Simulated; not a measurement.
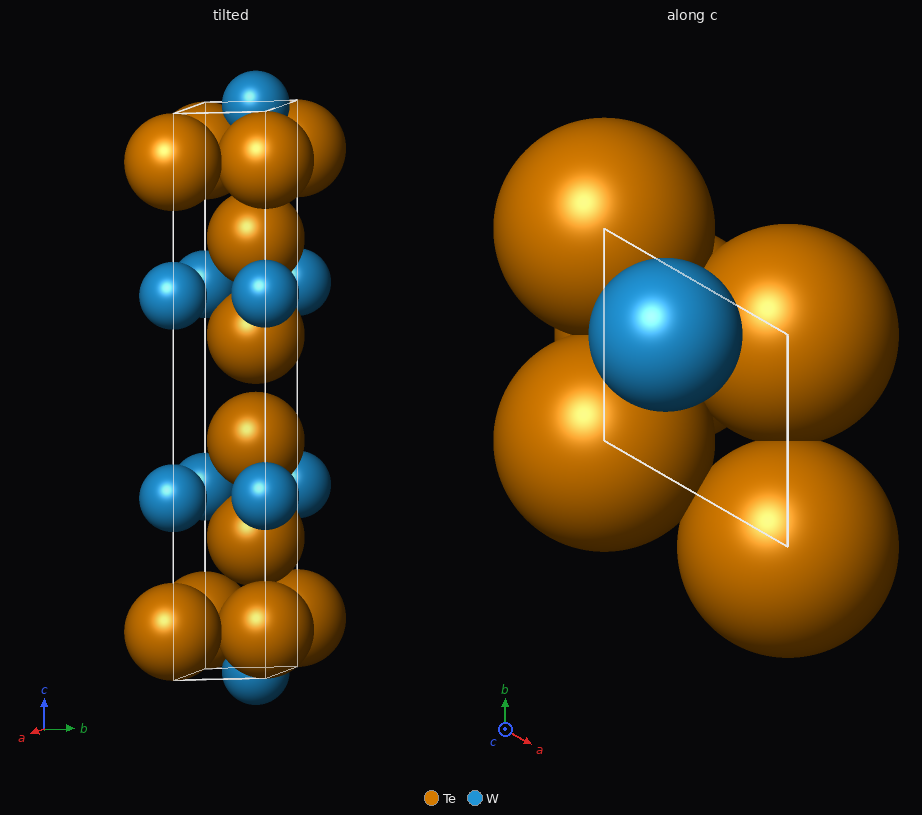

Structure drawing (space-filling), viewed slightly off an axis and along the c axis. The edges of the conventional unit cell are marked.

Summary of the structure:

- It has the composition Te₂W.
- Space group P-6m2 (No. 187), lattice primitive hexagonal.
- In the cell are 6 Te, 3 W, which makes 3 formula units.
- Around each Te lie three W in a trigonal pyramidal arrangement. W is linked to six Te in a trigonal prismatic arrangement. Some metal-metal contacts may not be counted.

The model was built from a structure listed in the Materials Project. A relaxation with the program, DFT PBE+D3(BJ), scalar-relativistic, plane waves, PAW gave the geometry drawn.
